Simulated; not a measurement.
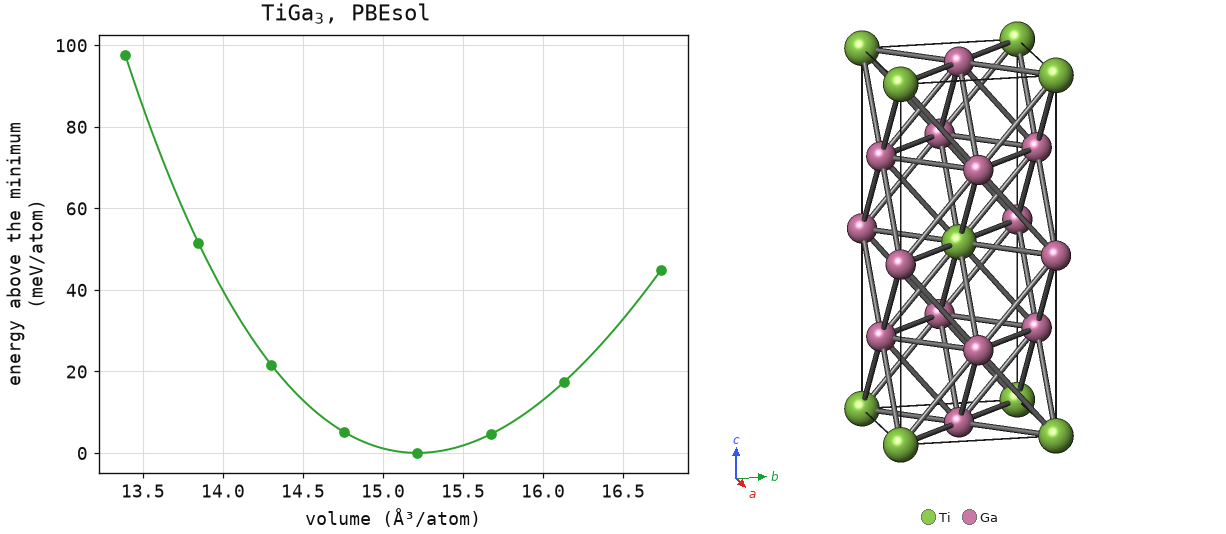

The figure shows the energy above the minimum against volume for TiGa₃, space group I4/mmm (No. 139). The conventional cell is drawn beside the plot.

Structure:
```cif
data_structure
_symmetry_space_group_name_H-M 'P 1'
_symmetry_Int_Tables_number 1
_cell_length_a 5.0828
_cell_length_b 5.0828
_cell_length_c 5.0828
_cell_angle_alpha 136.759
_cell_angle_beta 136.759
_cell_angle_gamma 62.809
_cell_volume 60.86
loop_
_atom_site_label
_atom_site_type_symbol
_atom_site_fract_x
_atom_site_fract_y
_atom_site_fract_z
_atom_site_occupancy
Ti1 Ti 0.00000 0.00000 0.00000 1
Ga1 Ga 0.50000 0.50000 0.00000 1
Ga2 Ga 0.75000 0.25000 0.50000 1
Ga3 Ga 0.25000 0.75000 0.50000 1
```

Method: third-order Birch-Murnaghan fit to density functional energies at scaled volumes of the given relaxed cell, shape and atoms relaxed at each volume (as far as symmetry leaves them free); energies count from the fitted minimum; plane waves with PAW datasets, Γ-centred k mesh. Level: PBEsol, no spin polarisation.

wave cutoff 420 eV; k mesh 16×16×16; occupations Gaussian; smearing width 0.1 eV.

This calculation gives: equilibrium volume 15.21 Å³/atom and bulk modulus 113 GPa.

Now Ti is replaced by Ta on all its sites, which gives TaGa₃ in the same structure. How do these quantities change?

The equilibrium volume rises from 15.21 to 15.39 Å³/atom (+1.2 %) and the bulk modulus rises from 113 to 141 GPa (+25 %).

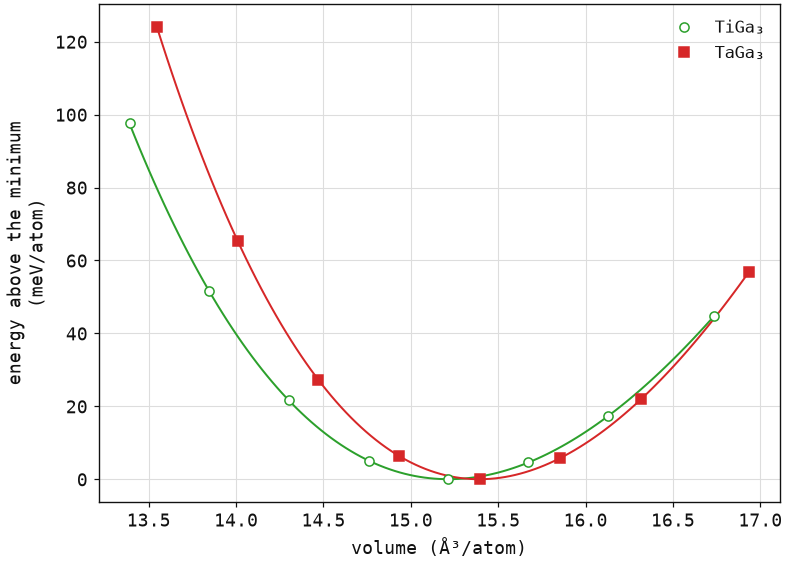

The two results together.

V0 and the bulk modulus come from third-order Birch–Murnaghan fits.

Wall-clock times with 4 atoms in the input, where recorded: PBEsol fixed-volume relaxation (14 runs), 92 s to 2.6 min each on one thread; PBEsol cell relaxation (2 runs), 71 s to 3.4 min each on 1 to 2 threads. They ran on various AMD EPYC, Arm Neoverse and Intel Xeon processors. Each time covers all that its run computed. The hosts were shared with other jobs. The program was a development build.
